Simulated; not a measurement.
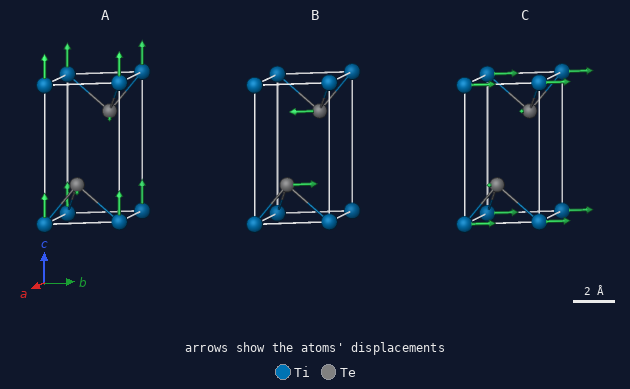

Three optical modes of a crystal of TiTe$_{2}$ at the zone centre, in no order (one member of each degenerate set). Displacements are drawn as green arrows; their common scale and sign are arbitrary. Style: ball-and-stick. Shown: the cell of the calculation, slightly off an axis.

Method: DFT PBE, scalar-relativistic, plane waves, PAW. (plane-wave cutoff 420 eV; k-point mesh 12 × 12 × 8; occupations fermi dirac; smearing width 0.15 eV; no spin polarisation)

The frequencies depend somewhat on the k-mesh and the smearing.

Question: Rank the modes by frequency, softest first.

Answer: B (94 cm⁻¹), C (162 cm⁻¹), A (255 cm⁻¹). B, E_g: The Ti atoms stay at rest; all motion is along b; atoms of one kind move against one another, with no net shift of their sublattice. C, E_u: The Ti sublattice moves against the Te sublattice, along b; the kinetic energy is shared as Ti 84 %, Te 16 %. A, A₂u: The Ti sublattice moves against the Te sublattice, along c; the kinetic energy is shared as Ti 84 %, Te 16 %. The crystal is metallic in this run.

Limits of the set-up: without a dispersion correction the spacing of layers or molecules that only dispersion holds together is unreliable.

Cost: the PBE phonon run behind this took 9.3 min on one thread of Intel Xeon Platinum 8259CL (Skylake/Cascade Lake), with a peak memory of 2.3 GiB. The command was `dft run input.yaml --threads 1 --pin off --max-ram 3072MiB --backend cpu --events-out ev --progress --plain --runs-dir out`. The host was shared, so the time is rough. The program was a development build.
